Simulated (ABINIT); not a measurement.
# Geometry relaxation, with input and output: GaSb (part 1 of 3)

- system: GaSb (I-4m2, 2 atoms in the cell)
- method: Kohn-Sham DFT of a periodic cell, PBEsol, JTH PAW PBE v2.0, no spin polarisation (ABINIT 10.8.3)

The structure derives from a Materials Project entry.

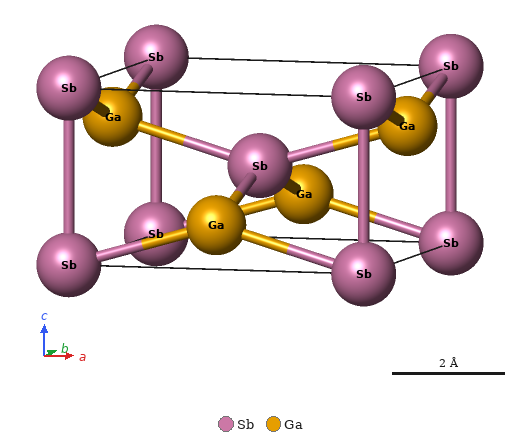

Figure 1. The input geometry (ball-and-stick view of the cell 2 times as large as that of the calculation, set on its symmetry axes, seen slightly off an axis). Near neighbours in the crystal (not all of them lie inside the picture): Sb has 4 Ga at 2.87 Å and 2 Sb at 3.18 Å; Ga has 4 Sb at 2.87 Å.

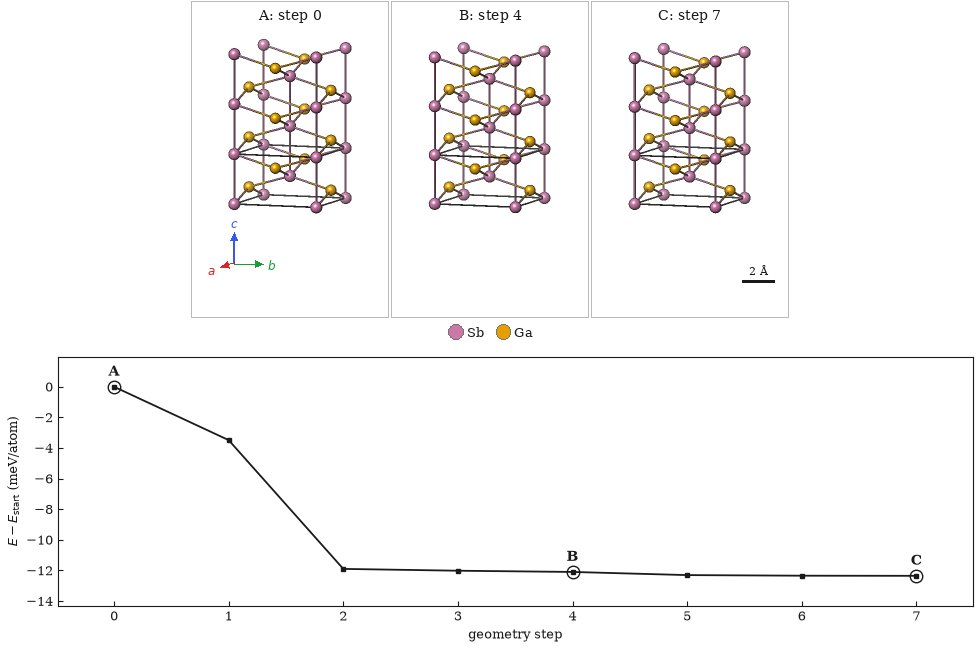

Figure 2. Frames of the relaxation (ball-and-stick view of the cell 2 times as large as that of the calculation, set on its symmetry axes, repeated 1 × 1 × 3, seen slightly off an axis) above the curves, on which the letters mark them (steps are counted from 0).

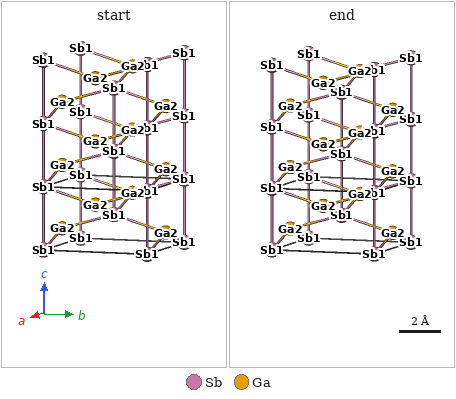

Figure 3. Before (left) and after (right) the relaxation, at one scale (ball-and-stick view of the cell 2 times as large as that of the calculation, set on its symmetry axes, repeated 1 × 1 × 3, seen slightly off an axis). The atoms keep their places relative to the cell (all moves are under 0.005 Å). The volume changes by −5.2 %, with a = b 5.507 → 5.437 Å (−1.3 %), c 3.181 → 3.094 Å (−2.7 %). Distances before and after: Sb1–Sb1 3.181 → 3.094 Å, Sb1–Ga2 2.866 → 2.826 Å. The space group stays I-4m2 (No. 119). Over 7 geometry steps the energy falls by 12.4 meV per atom. All forces vanish by symmetry, so only the cell relaxes. (Atoms are counted from 1 in the order of the input.)

The input and output of the run follow.

**Input**
```
pp_dirpath "./"
pseudos "Sb.GGA_PBE-JTH.xml, Ga.GGA_PBE-JTH.xml"

acell 4.2063221874 4.2063221874 4.2063221874 Angstrom
rprim
    -0.6545941745     0.6545941745     0.3781705084
     0.6545941745    -0.6545941745     0.3781705084
     0.6545941745     0.6545941745    -0.3781705084
ntypat 2
znucl 51 31
natom 2
typat 1 2
xred
     0.0000000000     0.0000000000     0.0000000000
     0.7500000000     0.2500000000     0.5000000000
chkprim 0
chksymtnons 0
tolsym 1.0e-6

ecut 17.0
pawecutdg 34.0
pawxcdev 0

kptopt 1
ngkpt 10 10 10
nshiftk 1
shiftk 0.0 0.0 0.0

ixc -116133

nband 18
occopt 3
tsmear 0.05 eV

nstep 100
tolvrs 1.0e-9

iomode 3
prtwf 0
prtden 0
prteig 0
prtebands 0

ionmov 2
ntime 60
tolmxf 0.0002
optcell 2
dilatmx 1.08
ecutsm 0.5
```

Run as:
```bash
abinit run.abi > log 2>&1
```

**What the program printed**
```
.Version 10.8.3 of ABINIT
 Symmetries : space group I-4 m 2 (#119); Bravais tI (body-center tetrag.)
================================================================================
 Values of the parameters that define the memory need of the present run
     intxc =       0    ionmov =       2      iscf =      17    lmnmax =      18
     lnmax =       6     mgfft =      32  mpssoang =       3    mqgrid =    3001
     natom =       2  nloc_mem =       2    nspden =       1   nspinor =       1
    nsppol =       1      nsym =       8    n1xccc =       1    ntypat =       2
    occopt =       3   xclevel =       2
       mpw =        1394          nfft =       32768          nkpt =         102
 PAW method is used; the additional fine FFT grid is defined by:
   mgfftf=        48    nfftf =    110592
================================================================================
================================================================================

--------------------------------------------------------------------------------
------------- Echo of variables that govern the present computation ------------
--------------------------------------------------------------------------------
 -outvars: echo values of preprocessed input variables --------
            acell      7.9487969315E+00  7.9487969315E+00  7.9487969315E+00 Bohr
              amu      1.21753000E+02  6.97230000E+01
          chkprim           0
      chksymtnons           0
          dilatmx      1.08000000E+00
             ecut      1.70000000E+01 Hartree
           ecutsm      5.00000000E-01 Hartree
           ionmov           2
                       outvar_i_n : Printing only first  50 k-points.
              ixc     -116133
                       outvar_i_n : Printing only first  50 k-points.
         kptrlatt       10    0    0      0   10    0      0    0   10
          kptrlen      6.01200115E+01
            natom           2
            nband          18
            ngfft          32      32      32
          ngfftdg          48      48      48
             nkpt         102
            nstep         100
             nsym           8
            ntime          60
           ntypat           2
                       prtocc : prtvol=0, do not print more k-points.
           occopt           3
          optcell           2
        pawecutdg      3.40000000E+01 Hartree
         pawxcdev           0
           prtden           0
        prtebands           0
           prteig           0
            prtwf           0
            rprim     -6.5459417450E-01  6.5459417450E-01  3.7817050840E-01
                       6.5459417450E-01 -6.5459417450E-01  3.7817050840E-01
                       6.5459417450E-01  6.5459417450E-01 -3.7817050840E-01
          spgroup         119
           tolmxf      2.00000000E-04
           tolsym      1.00000000E-06
           tolvrs      1.00000000E-09
           tsmear      1.83746611E-03 Hartree
            typat      1  2
           useylm           1
                       outvars : Printing only first  50 k-points.
           xangst      0.0000000000E+00  0.0000000000E+00  0.0000000000E+00
                       0.0000000000E+00  2.7534339999E+00  7.9535350005E-01
            xcart      0.0000000000E+00  0.0000000000E+00  0.0000000000E+00
                       0.0000000000E+00  5.2032361657E+00  1.5030002884E+00
             xred      0.0000000000E+00  0.0000000000E+00  0.0000000000E+00
                       7.5000000000E-01  2.5000000000E-01  5.0000000000E-01
            znucl       51.00000   31.00000

================================================================================

 chkinp: Checking input parameters for consistency.

================================================================================
== DATASET  1 ==================================================================

--- !DatasetInfo
iteration_state: {dtset: 1, }
dimensions: {natom: 2, nkpt: 102, mband: 18, nsppol: 1, nspinor: 1, nspden: 1, mpw: 1394, }
cutoff_energies: {ecut:  17.0, pawecutdg:  34.0, }
electrons: {nelect:   2.80000000E+01, charge:   0.00000000E+00, occopt:   3.00000000E+00, tsmear:   1.83746611E-03, }
meta: {optdriver: 0, ionmov: 2, optcell: 2, iscf: 17, paral_kgb: 0, }
...

 Real(R)+Recip(G) space primitive vectors, cartesian coordinates (Bohr,Bohr^-1):
 R(1)= -5.2032362  5.2032362  3.0060006  G(1)=  0.0000000  0.0960940  0.1663340
 R(2)=  5.2032362 -5.2032362  3.0060006  G(2)=  0.0960940  0.0000000  0.1663340
 R(3)=  5.2032362  5.2032362 -3.0060006  G(3)=  0.0960940  0.0960940  0.0000000
 Unit cell volume ucvol=  3.2553383E+02 bohr^3
 Angles (23,13,12)=  9.82222294E+01  9.82222294E+01  1.35559189E+02 degrees

 Coarse grid specifications (used for wave-functions):

 getcut: wavevector=  0.0000  0.0000  0.0000  ngfft=  32  32  32
         ecut(hartree)=     19.829   => boxcut(ratio)=   2.01091

 Fine grid specifications (used for densities):

 getcut: wavevector=  0.0000  0.0000  0.0000  ngfft=  48  48  48
         ecut(hartree)=     39.658   => boxcut(ratio)=   2.13076

--- Pseudopotential description ------------------------------------------------
- pspini: atom type   1  psp file is ./Sb.GGA_PBE-JTH.xml
 Pseudopotential format is: paw10
 basis_size (lnmax)=  6 (lmn_size= 18), orbitals=   0   0   1   1   2   2
 Spheres core radius: rc_sph= 2.40089151
 Shapefunction is BESSEL type: shapef(r,l)=aa(1,l)*jl(q(1,l)*r)+aa(2,l)*jl(q(2,l)*r)
 Radius for shape functions =  2.00542650
 Compensation charge density is not taken into account in XC energy/potential

- pspini: atom type   2  psp file is ./Ga.GGA_PBE-JTH.xml
 Pseudopotential format is: paw10
 basis_size (lnmax)=  6 (lmn_size= 18), orbitals=   0   0   1   1   2   2
 Spheres core radius: rc_sph= 2.10359248
 Shapefunction is BESSEL type: shapef(r,l)=aa(1,l)*jl(q(1,l)*r)+aa(2,l)*jl(q(2,l)*r)
 Radius for shape functions =  1.80829011
 Compensation charge density is not taken into account in XC energy/potential

   1.37766554E+03                                ecore*ucvol(ha*bohr**3)
--------------------------------------------------------------------------------

================================================================================

=== [ionmov= 2] Broyden-Fletcher-Goldfarb-Shanno method (forces)
================================================================================

--- Iteration: ( 1/60) Internal Cycle: (1/1)
--------------------------------------------------------------------------------

---SELF-CONSISTENT-FIELD CONVERGENCE--------------------------------------------

--- !BeginCycle
iteration_state: {dtset: 1, itime: 1, icycle: 1, }
solver: {iscf: 17, nstep: 100, nline: 4, wfoptalg: 10, }
tolerances: {tolvrs: 1.00E-09, }
...

     iter   Etot(hartree)      deltaE(h)  residm     nres2
 ETOT  1  -160.87763215959    -1.609E+02 3.128E+00 1.701E+00
 ETOT  2  -161.67435299890    -7.967E-01 4.753E-02 5.697E-01
 ETOT  3  -161.67230565499     2.047E-03 2.233E-02 1.004E-01
 ETOT  4  -161.67218086521     1.248E-04 6.351E-03 1.054E-02
 ETOT  5  -161.67215506410     2.580E-05 6.788E-04 4.185E-04
 ETOT  6  -161.67215640122    -1.337E-06 6.924E-04 6.911E-05
 ETOT  7  -161.67215627247     1.288E-07 6.783E-04 3.038E-06
 ETOT  8  -161.67215628591    -1.344E-08 7.140E-05 2.332E-07
 ETOT  9  -161.67215628645    -5.368E-10 6.862E-04 6.848E-09
 ETOT 10  -161.67215628643     1.498E-11 4.492E-05 1.001E-09
 ETOT 11  -161.67215628643    -2.672E-12 3.949E-04 4.502E-11

 At SCF step   11       nres2   =  4.50E-11 < tolvrs=  1.00E-09 =>converged.

 Cartesian components of stress tensor (hartree/bohr^3)
  sigma(1 1)=  8.82950423E-05  sigma(3 2)=  0.00000000E+00
  sigma(2 2)=  8.82950423E-05  sigma(3 1)=  0.00000000E+00
  sigma(3 3)=  1.13021946E-04  sigma(2 1)=  0.00000000E+00

--- !ResultsGS
iteration_state: {dtset: 1, itime: 1, icycle: 1, }
comment   : Summary of ground state results
lattice_vectors:
- [ -5.2032362,   5.2032362,   3.0060006, ]
- [  5.2032362,  -5.2032362,   3.0060006, ]
- [  5.2032362,   5.2032362,  -3.0060006, ]
lattice_lengths: [   7.94880,    7.94880,    7.94880, ]
lattice_angles: [ 98.222,  98.222, 135.559, ] # degrees, (23, 13, 12)
lattice_volume:   3.2553383E+02
convergence: {deltae: -2.672E-12, res2:  4.502E-11, residm:  3.949E-04, diffor: null, }
etotal    :  -1.61672156E+02
entropy   :   0.00000000E+00
fermie    :   2.27306035E-01
cartesian_stress_tensor: # hartree/bohr^3
- [  8.82950423E-05,   0.00000000E+00,   0.00000000E+00, ]
- [  0.00000000E+00,   8.82950423E-05,   0.00000000E+00, ]
- [  0.00000000E+00,   0.00000000E+00,   1.13021946E-04, ]
pressure_GPa:  -2.8402E+00
xred      :
- [  0.0000E+00,   0.0000E+00,   0.0000E+00, Sb]
- [  7.5000E-01,   2.5000E-01,   5.0000E-01, Ga]
cartesian_forces: # hartree/bohr
- [ -4.85150936E-30,  -4.85150936E-30,  -1.37379043E-46, ]
- [  4.85150936E-30,   4.85150936E-30,   1.37379043E-46, ]
force_length_stats: {min:   6.86107034E-30, max:   6.86107034E-30, mean:   6.86107034E-30, }
...

 Integrated electronic density in atomic spheres:
 ------------------------------------------------
 Atom  Sphere_radius  Integrated_density
    1        2.40089         12.43737996
    2        2.10359         10.97271580

---OUTPUT-----------------------------------------------------------------------

 Cartesian coordinates (xcart) [bohr]
  0.00000000000000E+00  0.00000000000000E+00  0.00000000000000E+00
  0.00000000000000E+00  5.20323616565342E+00  1.50300028837976E+00
 Reduced coordinates (xred)
  0.00000000000000E+00  0.00000000000000E+00  0.00000000000000E+00
  7.50000000000000E-01  2.50000000000000E-01  5.00000000000000E-01
 Cartesian forces (fcart) [Ha/bohr]; max,rms= 4.85151E-30 3.96124E-30 (free atoms)
 -4.85150936136728E-30 -4.85150936136728E-30 -1.37379043303612E-46
  4.85150936136728E-30  4.85150936136728E-30  1.37379043303612E-46
 Gradient of E wrt nuclear positions in reduced coordinates (gred)
  2.14990938437960E-45 -1.32398641756895E-45  5.04870979341448E-29
 -2.14990938437960E-45  1.32398641756895E-45 -5.04870979341448E-29
 Scale of Primitive Cell (acell) [bohr]
  7.94879693151535E+00  7.94879693151535E+00  7.94879693151535E+00
 Real space primitive translations (rprimd) [bohr]
 -5.20323616565342E+00  5.20323616565342E+00  3.00600057675952E+00
  5.20323616565342E+00 -5.20323616565342E+00  3.00600057675952E+00
  5.20323616565342E+00  5.20323616565342E+00 -3.00600057675952E+00
 Unitary Cell Volume (ucvol) [Bohr^3]=  3.25533829605038E+02
 Angles (23,13,12)= [degrees]
  9.82222294475009E+01  9.82222294475009E+01  1.35559188619479E+02
 Lengths [Bohr]
  7.94879693152404E+00  7.94879693152404E+00  7.94879693152404E+00
 Stress tensor in cartesian coordinates (strten) [Ha/bohr^3]
  8.82950422685328E-05  0.00000000000000E+00  0.00000000000000E+00
  0.00000000000000E+00  8.82950422685328E-05  0.00000000000000E+00
  0.00000000000000E+00  0.00000000000000E+00  1.13021945621605E-04
 Total energy (etotal) [Ha]= -1.61672156286433E+02

--- Iteration: ( 2/60) Internal Cycle: (1/1)
--------------------------------------------------------------------------------

---SELF-CONSISTENT-FIELD CONVERGENCE--------------------------------------------

--- !BeginCycle
iteration_state: {dtset: 1, itime: 2, icycle: 1, }
solver: {iscf: 17, nstep: 100, nline: 4, wfoptalg: 10, }
tolerances: {tolvrs: 1.00E-09, }
...

     iter   Etot(hartree)      deltaE(h)  residm     nres2
 ETOT  1  -161.67400299816    -1.617E+02 2.048E-01 4.310E-01
 ETOT  2  -161.67261372628     1.389E-03 2.439E-04 2.889E-02
 ETOT  3  -161.67244901063     1.647E-04 6.800E-05 9.849E-03
 ETOT  4  -161.67241311618     3.589E-05 2.649E-05 6.774E-04
 ETOT  5  -161.67241232825     7.879E-07 2.715E-05 2.556E-05
 ETOT  6  -161.67241255089    -2.226E-07 1.453E-05 2.749E-06
 ETOT  7  -161.67241255387    -2.980E-09 1.547E-05 1.687E-07
 ETOT  8  -161.67241255418    -3.143E-10 9.408E-06 7.530E-09
 ETOT  9  -161.67241255416     2.601E-11 9.302E-06 4.922E-10

 At SCF step    9       nres2   =  4.92E-10 < tolvrs=  1.00E-09 =>converged.

 Cartesian components of stress tensor (hartree/bohr^3)
  sigma(1 1)=  7.36840362E-05  sigma(3 2)=  0.00000000E+00
  sigma(2 2)=  7.36840362E-05  sigma(3 1)=  0.00000000E+00
  sigma(3 3)=  9.92737427E-05  sigma(2 1)=  0.00000000E+00

--- !ResultsGS
iteration_state: {dtset: 1, itime: 2, icycle: 1, }
comment   : Summary of ground state results
lattice_vectors:
- [ -5.1894536,   5.1894536,   2.9958083, ]
- [  5.1894536,  -5.1894536,   2.9958083, ]
- [  5.1894536,   5.1894536,  -2.9958083, ]
lattice_lengths: [   7.92690,    7.92690,    7.92690, ]
lattice_angles: [ 98.212,  98.212, 135.589, ] # degrees, (23, 13, 12)
lattice_volume:   3.2271360E+02
convergence: {deltae:  2.601E-11, res2:  4.922E-10, residm:  9.302E-06, diffor: null, }
etotal    :  -1.61672413E+02
entropy   :   0.00000000E+00
fermie    :   2.30945751E-01
cartesian_stress_tensor: # hartree/bohr^3
- [  7.36840362E-05,   0.00000000E+00,   0.00000000E+00, ]
- [  0.00000000E+00,   7.36840362E-05,   0.00000000E+00, ]
- [  0.00000000E+00,   0.00000000E+00,   9.92737427E-05, ]
pressure_GPa:  -2.4188E+00
xred      :
- [ -4.6620E-31,  -4.6620E-31,  -9.3240E-31, Sb]
- [  7.5000E-01,   2.5000E-01,   5.0000E-01, Ga]
cartesian_forces: # hartree/bohr
- [ -0.00000000E+00,  -0.00000000E+00,  -0.00000000E+00, ]
- [ -0.00000000E+00,  -0.00000000E+00,  -0.00000000E+00, ]
force_length_stats: {min:   0.00000000E+00, max:   0.00000000E+00, mean:   0.00000000E+00, }
...

 Integrated electronic density in atomic spheres:
```

Run time: the PBEsol cell relaxation behind this (2 atoms in its input) took 4.7 min (wall time) on one thread of AMD EPYC 9R45 (Zen 5). The host was shared, so the time is rough.
